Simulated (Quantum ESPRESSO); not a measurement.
## Single-point calculation, with input and output: MgS

MgS (Fm-3m, 2 atoms in the cell), computed with Kohn-Sham DFT of a periodic cell, r2SCAN, SG15 PBE 1.2, no spin polarisation (Quantum ESPRESSO 7.5).

The structure derives from an entry of the Crystallography Open Database. The volume is scaled by 0.94.

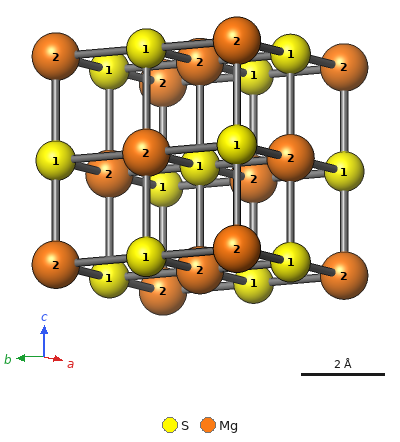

Figure 1. The input geometry (ball-and-stick view of the cell 4 times as large as that of the calculation, set on its symmetry axes, seen at an oblique angle; atoms are numbered from 1 in the order of the input). An atom can appear more than once, as a periodic image.

**The input**
```
&CONTROL
  calculation = 'scf'
  prefix = 'pwscf'
  outdir = './tmp'
  pseudo_dir = './pseudo'
  tprnfor = .true.
  tstress = .true.
  disk_io = 'nowf'
/
&SYSTEM
  ibrav = 0
  nat = 2
  ntyp = 2
  ecutwfc = 70
  nbnd = 14
  input_dft = 'r2scan'
  occupations = 'smearing'
  smearing = 'fd'
  degauss = 0.00367493
  nosym = .true.
  nr1 = 40
  nr2 = 40
  nr3 = 40
/
&ELECTRONS
  conv_thr = 1d-08
  electron_maxstep = 120
  mixing_beta = 0.5
/
ATOMIC_SPECIES
S     32.0600 S_ONCV_PBE-1.2.upf
Mg    24.3050 Mg_ONCV_PBE-1.2.upf
CELL_PARAMETERS angstrom
   0.0000000000    2.5485401997    2.5485401997
   2.5485401997    0.0000000000    2.5485401997
   2.5485401997    2.5485401997    0.0000000000
ATOMIC_POSITIONS crystal
S      0.5000000000    0.5000000000    0.5000000000
Mg     0.0000000000    0.0000000000    0.0000000000
K_POINTS automatic
7 7 7 0 0 0
```

Hardware: 2 threads of Arm Neoverse V1, 24 GiB of memory available, shared host.

Run as:
```bash
OMP_NUM_THREADS=1 mpirun -n 2 pw.x -nk 2 -in pw.in > pw.out
```

**The program's output**
```
This program is part of the open-source Quantum ESPRESSO suite
     for quantum simulation of materials; please cite
         "P. Giannozzi et al., J. Phys.:Condens. Matter 21 395502 (2009);
         "P. Giannozzi et al., J. Phys.:Condens. Matter 29 465901 (2017);
         "P. Giannozzi et al., J. Chem. Phys. 152 154105 (2020);
          URL
     in publications or presentations arising from this work. More details at

     IMPORTANT: XC functional enforced from input :
     Exchange-correlation= R2SCAN
                           (   0   0   0   0   0 497 498)
     Any further DFT definition will be discarded
     Please, verify this is what you really want

     K-points division:     npool     =       2
     Subspace diagonalization in iterative solution of the eigenvalue problem:
     a serial algorithm will be used

     G-vector sticks info
     --------------------
     sticks:   dense  smooth     PW     G-vecs:    dense   smooth      PW
     Sum         889     889    271                17573    17573    2975

     Using Slab Decomposition

     bravais-lattice index     =            0
     lattice parameter (alat)  =       6.8109  a.u.
     unit-cell volume          =     223.4092 (a.u.)^3
     number of atoms/cell      =            2
     number of atomic types    =            2
     number of electrons       =        16.00
     number of Kohn-Sham states=           14
     kinetic-energy cutoff     =      70.0000  Ry
     charge density cutoff     =     280.0000  Ry
     scf convergence threshold =      1.0E-08
     mixing beta               =       0.5000
     number of iterations used =            8  plain     mixing
     Exchange-correlation= R2SCAN
                           (   0   0   0   0   0 497 498)

     celldm(1)=   6.810913  celldm(2)=   0.000000  celldm(3)=   0.000000
     celldm(4)=   0.000000  celldm(5)=   0.000000  celldm(6)=   0.000000

     crystal axes: (cart. coord. in units of alat)
               a(1) = (   0.000000   0.707107   0.707107 )
               a(2) = (   0.707107   0.000000   0.707107 )
               a(3) = (   0.707107   0.707107   0.000000 )

     reciprocal axes: (cart. coord. in units 2 pi/alat)
               b(1) = ( -0.707107  0.707107  0.707107 )
               b(2) = (  0.707107 -0.707107  0.707107 )
               b(3) = (  0.707107  0.707107 -0.707107 )

     PseudoPot. # 1 for S  read from file:
     S_ONCV_PBE-1.2.upf
     Pseudo is Norm-conserving, Zval =  6.0
     Generated using ONCVPSP code by D. R. Hamann
     Using radial grid of  602 points,  4 beta functions with:
                l(1) =   0
                l(2) =   0
                l(3) =   1
                l(4) =   1

     PseudoPot. # 2 for Mg read from file:
     Mg_ONCV_PBE-1.2.upf
     Pseudo is Norm-conserving, Zval = 10.0
     Generated using ONCVPSP code by D. R. Hamann
     Using radial grid of  602 points,  4 beta functions with:
                l(1) =   0
                l(2) =   0
                l(3) =   1
                l(4) =   1

     atomic species   valence    mass     pseudopotential
     S                 6.00    32.06000     S ( 1.00)
     Mg               10.00    24.30500     Mg( 1.00)

     No symmetry found

   Cartesian axes

     site n.     atom                  positions (alat units)
         1        S      tau(   1) = (   0.7071068   0.7071068   0.7071068  )
         2        Mg     tau(   2) = (   0.0000000   0.0000000   0.0000000  )

     number of k points=   172  Fermi-Dirac smearing, width (Ry)=  0.0037

     Number of k-points >= 100: set verbosity='high' to print them.

     Dense  grid:    17573 G-vectors     FFT dimensions: (  40,  40,  40)

     WARNING: libxc functional with ID  497 depends
      on external parameters: check the user_guide of
      QE if you need to modify them or to check their
      default values.

     WARNING: libxc functional with ID  498 depends
      on external parameters: check the user_guide of
      QE if you need to modify them or to check their
      default values.

     Initial potential from superposition of free atoms

     starting charge      15.9243, renormalised to      16.0000
     Starting wfcs are random

     Self-consistent Calculation

     iteration #  1     ecut=    70.00 Ry     beta= 0.50
     Davidson diagonalization with overlap
     ethr =  1.00E-02,  avg # of iterations =  8.2

     total energy              =    -129.38485884 Ry
     estimated scf accuracy    <      23.83355517 Ry

     iteration #  2     ecut=    70.00 Ry     beta= 0.50
     Davidson diagonalization with overlap
     ethr =  1.00E-02,  avg # of iterations =  1.0

     total energy              =    -129.45372351 Ry
     estimated scf accuracy    <       5.38418000 Ry

     iteration #  3     ecut=    70.00 Ry     beta= 0.50
     Davidson diagonalization with overlap
     ethr =  1.00E-02,  avg # of iterations =  1.0

     total energy              =    -129.45795574 Ry
     estimated scf accuracy    <       0.01765825 Ry

     iteration #  4     ecut=    70.00 Ry     beta= 0.50
     Davidson diagonalization with overlap
     ethr =  1.10E-04,  avg # of iterations =  1.8

     total energy              =    -129.45819898 Ry
     estimated scf accuracy    <       0.00111390 Ry

     iteration #  5     ecut=    70.00 Ry     beta= 0.50
     Davidson diagonalization with overlap
     ethr =  6.96E-06,  avg # of iterations =  4.0

     total energy              =    -129.45823554 Ry
     estimated scf accuracy    <       0.00001557 Ry

     iteration #  6     ecut=    70.00 Ry     beta= 0.50
     Davidson diagonalization with overlap
     ethr =  9.73E-08,  avg # of iterations =  2.9

     total energy              =    -129.45824080 Ry
     estimated scf accuracy    <       0.00000154 Ry

     iteration #  7     ecut=    70.00 Ry     beta= 0.50
     Davidson diagonalization with overlap
     ethr =  9.65E-09,  avg # of iterations =  1.6

     total energy              =    -129.45824089 Ry
     estimated scf accuracy    <       0.00000008 Ry

     iteration #  8     ecut=    70.00 Ry     beta= 0.50
     Davidson diagonalization with overlap
     ethr =  4.80E-10,  avg # of iterations =  2.2

     total energy              =    -129.45824091 Ry
     estimated scf accuracy    <       0.00000001 Ry

     iteration #  9     ecut=    70.00 Ry     beta= 0.50
     Davidson diagonalization with overlap
     ethr =  8.79E-11,  avg # of iterations =  1.6

     End of self-consistent calculation

     Number of k-points >= 100: set verbosity='high' to print the bands.

     the Fermi energy is     9.2457 ev

!    total energy              =    -129.45824091 Ry
     estimated scf accuracy    <          5.7E-10 Ry
     smearing contrib. (-TS)   =       0.00000000 Ry
     internal energy E=F+TS    =    -129.45824091 Ry

     The total energy is F=E-TS. E is the sum of the following terms:
     one-electron contribution =     -65.80159239 Ry
     hartree contribution      =      33.43847330 Ry
     xc contribution           =     -18.78298995 Ry
     ewald contribution        =     -78.31213187 Ry

     convergence has been achieved in   9 iterations

     Forces acting on atoms (cartesian axes, Ry/au):

     atom    1 type  1   force =    -0.00000002   -0.00000000   -0.00000006
     atom    2 type  2   force =     0.00000002    0.00000000    0.00000006

     Total force =     0.000000     Total SCF correction =     0.000001
     SCF correction compared to forces is large: reduce conv_thr to get better values

     Computing stress (Cartesian axis) and pressure

          total   stress  (Ry/bohr**3)                   (kbar)     P=       59.82
   0.00040666  -0.00000000   0.00000000           59.82       -0.00        0.00
  -0.00000000   0.00040666  -0.00000000           -0.00       59.82       -0.00
   0.00000000  -0.00000000   0.00040666            0.00       -0.00       59.82

=------------------------------------------------------------------------------=
   JOB DONE.
=------------------------------------------------------------------------------=
```

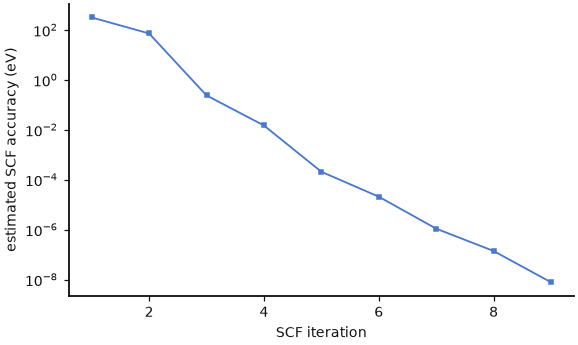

Figure 2. Convergence of the self-consistent field: estimated SCF accuracy against the iteration. The field takes 9 iterations in all.

**Summary**

- outcome: converged
- space group (tolerance 0.01 Å): Fm-3m (225)
- electrons treated: 16
- free energy: −1761.3691 eV
- Fermi energy: 9.246 eV
- gap on the k-point mesh: 3.88 eV
- pressure: 5.98 GPa
- largest force (length of the vector): under 0.001 eV/Å
- wall time: 2.5 min (CPU time 5 min)
- peak memory: 0.22 GiB

**Notes**

Further notes kept with the run: potentials made for another functional. Notes on the run: SCF correction compared to forces is large. Points of doubt noted for this run: potentials made for another functional. The cell is under a pressure of 6.0 GPa at this level, so it is not at its equilibrium volume.
